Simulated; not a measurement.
Ga$_{10}$P$_{9}$: geometry relaxation (part 3 of 3)

Ga$_{10}$P$_{9}$ (slab, 19 atoms in the cell); DFT PBEsol, scalar-relativistic, plane waves, PAW, no spin polarisation; cutoff 420 eV, 6×5×1 k-mesh, Gaussian smearing of 0.05 eV. The structure derives from an entry of the Crystallography Open Database. It belongs to a series of runs on one base structure; here: (2 1 0) slab, atoms relaxed.

Geometry of the input (Å; fractional positions):
```
5.4385  0.0000  0.0000
-2.7192  6.0804  0.0000
0.0000  0.0000  25.9447
Ga 0.7000  0.4000  0.2891
P  0.8000  0.1000  0.3125
Ga 0.4000  0.8000  0.3359
P  0.5000  0.5000  0.3594
Ga 0.1000  0.2000  0.3828
P  0.2000  0.9000  0.4063
Ga 0.8000  0.6000  0.4297
P  0.9000  0.3000  0.4531
Ga 0.5000  0.0000  0.4766
P  0.6000  0.7000  0.5000
Ga 0.2000  0.4000  0.5234
P  0.3000  0.1000  0.5469
Ga 0.9000  0.8000  0.5703
P  -0.0000  0.5000  0.5937
Ga 0.6000  0.2000  0.6172
P  0.7000  0.9000  0.6406
Ga 0.3000  0.6000  0.6641
P  0.4000  0.3000  0.6875
Ga 0.0000  0.0000  0.7109
```

**Trajectory as extended XYZ, continued**
```
19
Lattice="5.4385 0.0000 0.0000 -2.7192 6.0804 0.0000 0.0000 0.0000 25.9447" Properties=species:S:1:pos:R:3:forces:R:3 step=5 energy=-44094.40078
Ga    3.2992    2.7528    7.9022    0.2003   0.0210   0.3406
P     4.1414    0.4727    7.8808   -0.0076   0.2541  -0.0737
Ga    0.0720    4.9709    8.8768   -0.2197  -0.1450  -0.0409
P     1.2594    2.9882    9.2671    0.1997   0.0417  -0.0966
Ga   -0.1559    1.1637    9.8352    0.0396  -0.1488  -0.0499
P    -1.4845    5.4618   10.5440   -0.0232   0.0609   0.0961
Ga    2.6114    3.6143   11.1378   -0.1101   0.0164   0.0160
P     3.9973    1.8070   11.7309   -0.0107  -0.0004  -0.0034
Ga    2.6238    0.0073   12.3724   -0.0650  -0.0272  -0.0235
P     1.2635    4.2565   12.9722   -0.0061  -0.0005  -0.0006
Ga   -0.0958    2.4261   13.5727   -0.0633   0.0299   0.0229
P     1.2775    0.6267   14.2137   -0.0095  -0.0017   0.0030
Ga    2.6122    4.8989   14.8064   -0.1102  -0.0134  -0.0151
P    -1.4848    3.0514   15.4013   -0.0229  -0.0587  -0.0929
Ga    2.5632    1.2686   16.1094    0.0366   0.1504   0.0531
P     1.2586    5.5250   16.6747    0.2031  -0.0456   0.0912
Ga    0.0732    3.5415   17.0680   -0.2188   0.1441   0.0410
P     1.4223    1.9581   18.0652   -0.0112  -0.2563   0.0707
Ga    0.5788   -0.3244   18.0436    0.1992  -0.0210  -0.3385
19
Lattice="5.4385 0.0000 0.0000 -2.7192 6.0804 0.0000 0.0000 0.0000 25.9447" Properties=species:S:1:pos:R:3:forces:R:3 step=6 energy=-44094.56530
Ga    3.4127    2.8103    8.0450    0.0286  -0.0475   0.1438
P     4.1125    0.4867    7.8825    0.0178   0.2840  -0.0131
Ga    0.0175    4.9474    8.8439   -0.2194  -0.1709  -0.0634
P     1.2734    2.9980    9.2499    0.2191   0.0513  -0.0277
Ga   -0.1423    1.1511    9.8210    0.0711  -0.1418  -0.0123
P    -1.4904    5.4568   10.5597   -0.0238   0.0555   0.0912
Ga    2.5892    3.6141   11.1445   -0.0773   0.0376   0.0229
P     3.9926    1.8053   11.7161    0.0044  -0.0018   0.0252
Ga    2.6103    0.0125   12.3771   -0.0242   0.0012  -0.0194
P     1.2433    4.2567   12.9720    0.0129  -0.0003  -0.0003
Ga   -0.1092    2.4215   13.5682   -0.0244   0.0012   0.0186
P     1.2732    0.6288   14.2287    0.0041  -0.0018  -0.0258
Ga    2.5904    4.8994   14.7989   -0.0769  -0.0352  -0.0253
P    -1.4909    3.0566   15.3862   -0.0206  -0.0557  -0.0901
Ga    2.5764    1.2813   16.1244    0.0663   0.1462   0.0145
P     1.2728    5.5147   16.6904    0.2246  -0.0576   0.0326
Ga    0.0185    3.5651   17.1010   -0.2238   0.1698   0.0640
P     1.3916    1.9432   18.0636    0.0123  -0.2904   0.0131
Ga    0.6913   -0.3825   17.9013    0.0299   0.0560  -0.1491
19
Lattice="5.4385 0.0000 0.0000 -2.7192 6.0804 0.0000 0.0000 0.0000 25.9447" Properties=species:S:1:pos:R:3:forces:R:3 step=7 energy=-44094.63063
Ga    3.5194    2.8957    8.1813   -0.2525  -0.1701  -0.1103
P     4.0582    0.5365    7.9075    0.0471   0.2437   0.0762
Ga   -0.0693    4.9103    8.7914   -0.0555  -0.0954  -0.0115
P     1.3054    3.0261    9.2458    0.1901   0.0349   0.0332
Ga   -0.1089    1.1412    9.8121    0.0734  -0.0619  -0.0316
P    -1.4917    5.4568   10.5883   -0.0002   0.0400   0.0303
Ga    2.5732    3.6246   11.1671   -0.0422   0.0237  -0.0061
P     4.0020    1.8131   11.7044   -0.0216  -0.0212   0.0633
Ga    2.6116    0.0283   12.3785    0.0374   0.0300  -0.0108
P     1.2169    4.2564   12.9717    0.0492  -0.0016   0.0003
Ga   -0.1081    2.4057   13.5675    0.0332  -0.0296   0.0121
P     1.2819    0.6199   14.2408   -0.0245   0.0215  -0.0624
Ga    2.5727    4.8890   14.7767   -0.0432  -0.0250   0.0017
P    -1.4944    3.0558   15.3575    0.0035  -0.0440  -0.0351
Ga    2.6067    1.2916   16.1353    0.0809   0.0649   0.0281
P     1.3019    5.4847   16.6951    0.1913  -0.0286  -0.0313
Ga   -0.0742    3.6024   17.1559   -0.0573   0.1013   0.0079
P     1.3322    1.8940   18.0392    0.0507  -0.2500  -0.0784
Ga    0.7970   -0.4651   17.7582   -0.2600   0.1672   0.1241
19
Lattice="5.4385 0.0000 0.0000 -2.7192 6.0804 0.0000 0.0000 0.0000 25.9447" Properties=species:S:1:pos:R:3:forces:R:3 step=8 energy=-44094.58373 accepted=F
Ga    3.4349    2.8088    8.1595   -0.1693  -0.0009   0.0836
P     4.0508    0.5195    7.9143   -0.2642  -0.2363  -0.1820
Ga   -0.1271    4.7868    8.7393    0.1559   0.0615  -0.0515
P     1.3038    2.9711    9.3428    0.1155   0.2185  -0.2954
Ga   -0.1401    1.0674    9.7837    0.3205   0.1443   0.2654
P    -1.4341    5.4714   10.5767   -0.0581  -0.0419   0.2581
Ga    2.6215    3.6700   11.1882   -0.0507  -0.0267  -0.0739
P     4.0152    1.8268   11.6826    0.0903  -0.0714   0.1356
Ga    2.6628    0.0639   12.4230   -0.1622  -0.1486  -0.2540
P     1.2400    4.2571   12.9729    0.0380   0.0027  -0.0003
Ga   -0.0571    2.3691   13.5195   -0.1523   0.1419   0.2555
P     1.2966    0.6067   14.2609    0.0819   0.0844  -0.1294
Ga    2.6207    4.8473   14.7583   -0.0582   0.0149   0.0698
P    -1.4363    3.0436   15.3644   -0.0481   0.0375  -0.2365
Ga    2.5798    1.3660   16.1610    0.3032  -0.1523  -0.2621
P     1.2982    5.5381   16.6038    0.1352  -0.1947   0.2836
Ga   -0.1334    3.7235   17.2072    0.1485  -0.0712   0.0458
P     1.3270    1.9099   18.0298   -0.2659   0.2346   0.1782
Ga    0.7095   -0.3800   17.7866   -0.1603   0.0039  -0.0901
19
Lattice="5.4385 0.0000 0.0000 -2.7192 6.0804 0.0000 0.0000 0.0000 25.9447" Properties=species:S:1:pos:R:3:forces:R:3 step=9 energy=-44094.67286
Ga    3.4651    2.8630    8.1478   -0.0995  -0.1052  -0.0103
P     4.0491    0.5325    7.9264    0.0280   0.1765   0.0062
Ga   -0.1126    4.8778    8.7467   -0.0255  -0.0626   0.0415
P     1.3055    3.0337    9.2556    0.1197   0.0285   0.0102
Ga   -0.0939    1.1421    9.8153    0.0167  -0.0545  -0.0170
P    -1.4702    5.4630   10.5889   -0.0405  -0.0053  -0.0209
Ga    2.5922    3.6337   11.1637   -0.0179   0.0294   0.0034
P     4.0156    1.8187   11.7083   -0.0064  -0.0132   0.0355
Ga    2.6350    0.0299   12.3794    0.0303   0.0050  -0.0152
P     1.2402    4.2566   12.9717   -0.0113   0.0001   0.0000
Ga   -0.0842    2.4042   13.5658    0.0295  -0.0070   0.0172
P     1.2956    0.6145   14.2369   -0.0069   0.0160  -0.0369
Ga    2.5915    4.8804   14.7803   -0.0184  -0.0315  -0.0029
P    -1.4718    3.0505   15.3557   -0.0388   0.0038   0.0187
Ga    2.6239    1.2912   16.1307    0.0135   0.0509   0.0197
P     1.3026    5.4776   16.6864    0.1242  -0.0221  -0.0111
Ga   -0.1175    3.6357   17.1999   -0.0237   0.0606  -0.0402
P     1.3240    1.8973   18.0183    0.0259  -0.1809  -0.0081
Ga    0.7424   -0.4354   17.7965   -0.0990   0.1114   0.0102
19
Lattice="5.4385 0.0000 0.0000 -2.7192 6.0804 0.0000 0.0000 0.0000 25.9447" Properties=species:S:1:pos:R:3:forces:R:3 step=10 energy=-44094.65365 accepted=F
Ga    3.4462    2.7789    8.1838   -0.0212   0.2022  -0.0941
P     4.0153    0.5254    7.9316    0.1500  -0.1699   0.0788
Ga   -0.1398    4.7984    8.7323   -0.0230   0.0769  -0.0097
P     1.3448    3.0258    9.2833   -0.1597   0.0042   0.0542
Ga   -0.0905    1.1496    9.8130   -0.0065  -0.0437  -0.0567
P    -1.4736    5.4693   10.5704    0.0494  -0.0696   0.0677
Ga    2.6083    3.6473   11.1932   -0.0031  -0.0182  -0.0135
P     4.0365    1.8307   11.7274   -0.0156  -0.0299  -0.0536
Ga    2.6470    0.0368   12.3488   -0.0023   0.0121  -0.0044
P     1.2223    4.2551   12.9723    0.0626   0.0034  -0.0028
Ga   -0.0734    2.3947   13.5973   -0.0018  -0.0161  -0.0014
P     1.3168    0.6007   14.2176   -0.0205   0.0283   0.0564
Ga    2.6084    4.8645   14.7507    0.0006   0.0152   0.0106
P    -1.4755    3.0419   15.3747    0.0549   0.0778  -0.0621
Ga    2.6265    1.2815   16.1334   -0.0067   0.0510   0.0575
P     1.3444    5.4864   16.6585   -0.1645  -0.0029  -0.0509
Ga   -0.1449    3.7187   17.2141   -0.0280  -0.0866   0.0063
P     1.2890    1.9063   18.0138    0.1607   0.1839  -0.0817
Ga    0.7247   -0.3448   17.7581   -0.0250  -0.2182   0.0995
19
Lattice="5.4385 0.0000 0.0000 -2.7192 6.0804 0.0000 0.0000 0.0000 25.9447" Properties=species:S:1:pos:R:3:forces:R:3 step=11 energy=-44094.68333
Ga    3.4353    2.8345    8.1533    0.0066   0.0042   0.0030
P     4.0466    0.5410    7.9356   -0.0277  -0.0153   0.0123
Ga   -0.1287    4.8522    8.7413    0.0139   0.0092  -0.0175
P     1.3141    3.0370    9.2763    0.0063  -0.0215  -0.0025
Ga   -0.0850    1.1369    9.8186   -0.0098   0.0095  -0.0147
P    -1.4709    5.4550   10.5882    0.0176   0.0363  -0.0056
Ga    2.5998    3.6349   11.1788   -0.0021  -0.0266  -0.0001
P     4.0270    1.8183   11.7168   -0.0057   0.0096  -0.0016
Ga    2.6438    0.0305   12.3675   -0.0028   0.0159   0.0041
P     1.2366    4.2563   12.9719    0.0085  -0.0009   0.0012
Ga   -0.0753    2.4023   13.5777   -0.0039  -0.0151  -0.0046
P     1.3072    0.6141   14.2285   -0.0037  -0.0096   0.0016
Ga    2.6001    4.8776   14.7653   -0.0029   0.0259  -0.0009
P    -1.4711    3.0577   15.3568    0.0156  -0.0356   0.0041
Ga    2.6332    1.2957   16.1275   -0.0073  -0.0080   0.0116
P     1.3136    5.4756   16.6660    0.0040   0.0185   0.0031
Ga   -0.1319    3.6622   17.2052    0.0154  -0.0071   0.0163
P     1.3230    1.8898   18.0090   -0.0266   0.0158  -0.0100
Ga    0.7153   -0.4045   17.7898    0.0044  -0.0052   0.0002
19
Lattice="5.4385 0.0000 0.0000 -2.7192 6.0804 0.0000 0.0000 0.0000 25.9447" Properties=species:S:1:pos:R:3:forces:R:3 step=12 energy=-44094.68394
Ga    3.4370    2.8382    8.1514    0.0041  -0.0060  -0.0019
P     4.0402    0.5408    7.9336   -0.0023   0.0053   0.0051
Ga   -0.1275    4.8505    8.7396   -0.0008   0.0056   0.0004
P     1.3162    3.0353    9.2740   -0.0064  -0.0034  -0.0006
Ga   -0.0878    1.1380    9.8132    0.0011  -0.0002  -0.0048
P    -1.4694    5.4604   10.5864    0.0019  -0.0010  -0.0017
Ga    2.6008    3.6358   11.1772    0.0018   0.0007   0.0017
P     4.0277    1.8202   11.7146   -0.0007   0.0004   0.0023
Ga    2.6448    0.0332   12.3682    0.0004  -0.0005  -0.0002
P     1.2374    4.2561   12.9720    0.0018   0.0000   0.0001
Ga   -0.0746    2.3995   13.5768    0.0006   0.0008   0.0004
P     1.3080    0.6123   14.2304   -0.0004  -0.0003  -0.0024
Ga    2.6011    4.8770   14.7668    0.0016  -0.0007  -0.0015
P    -1.4699    3.0526   15.3585    0.0021   0.0013   0.0020
Ga    2.6304    1.2946   16.1325    0.0007   0.0004   0.0051
P     1.3154    5.4772   16.6683   -0.0057   0.0039   0.0005
Ga   -0.1301    3.6637   17.2065   -0.0020  -0.0072  -0.0004
P     1.3168    1.8901   18.0112   -0.0019  -0.0051  -0.0050
Ga    0.7162   -0.4084   17.7931    0.0042   0.0060   0.0009
```

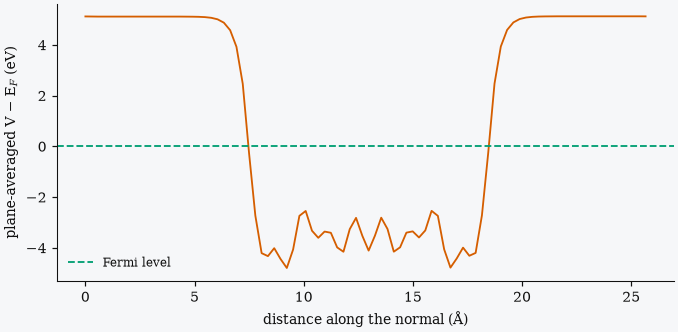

**Figure 1.** Plane average of the electrostatic potential energy of an electron across the cell, from the Fermi level. The vacuum level lies 5.13 eV above the Fermi level.

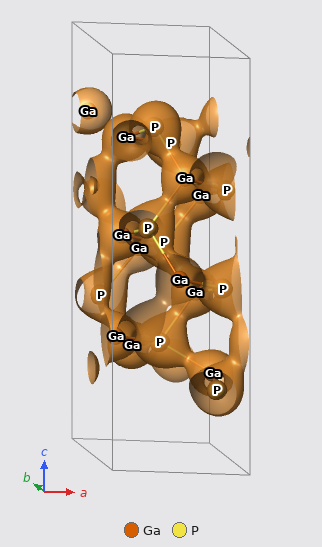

**Figure 2.** Isosurface of the valence pseudo-density at 0.4 e/Å³ (orange), seen slightly off an axis. Sticks mark near contacts. At this value the density is joined into sheets; it holds about 75 % of the electrons treated as valence (semicore included). On the grid the lowest density along these lines, outside the cores, is 0.55 e/Å³ (Ga–P, 2.34 Å), 0.5 e/Å³ (Ga–P, 2.38 Å) and 0.47 e/Å³ (Ga–P, 2.42 Å). The plotted fields are those of the smooth pseudo-waves, so they aren't physical inside the PAW spheres.

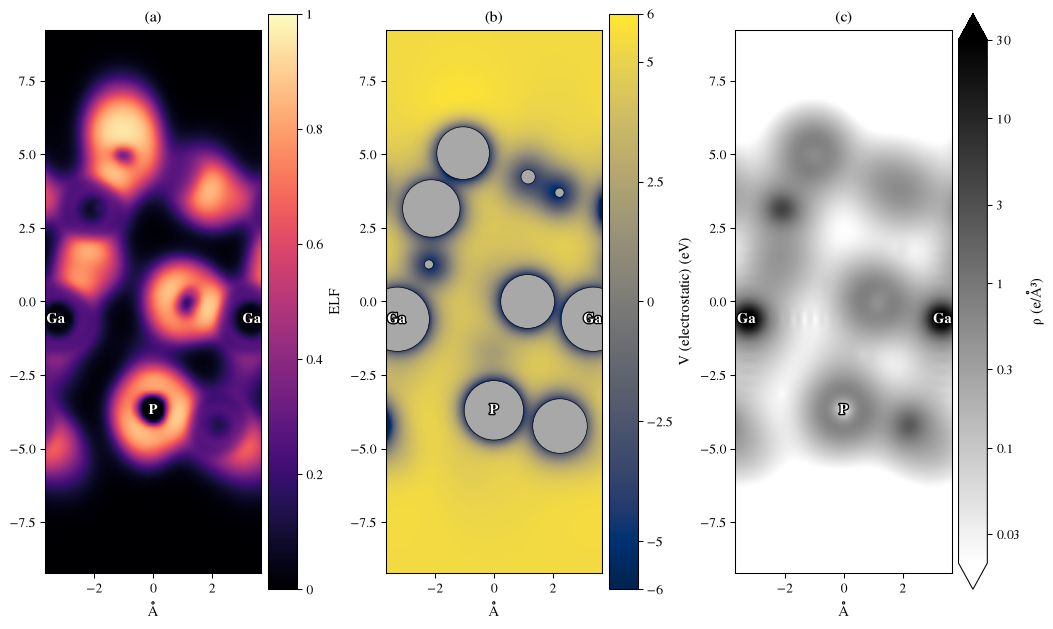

**Figure 3.** (a) electron localisation function; (b) electrostatic potential energy of an electron; (c) valence pseudo-density on the (100) plane of the calculation cell, a cut from vacuum to vacuum. Grey discs, where drawn, cover atomic cores. Atoms in the plane: P and Ga. The density dies away to nearly zero in the vacuum. The strong features right at Ga lie inside the PAW spheres (semicore, d or f shells) and say nothing about bonding.

**Key numbers**

| quantity | value |
| --- | --- |
| outcome | converged |
| electrons treated | 175 |
| free energy | −44094.6839 eV |
| work function, top face | 5.13 eV |
| work function, bottom face | 5.12 eV |
| Fermi energy | 0.271 eV |
| gap on the k-point mesh | none (metallic) |
| final volume | 857.93 Å³ |
| work function (upper face) | 5.13 eV |
| largest force (length of the vector) at the end | 0.008 eV/Å |
| hardware | 2 threads of Intel Xeon @ 2.50GHz (Skylake/Cascade Lake), 32 GiB of memory available, shared host |
| wall time | 21 min (CPU time 41 min) |
| peak memory | 2.2 GiB |

**Remarks**

The program warns: the exchange-correlation potential is rough where the density is thin.
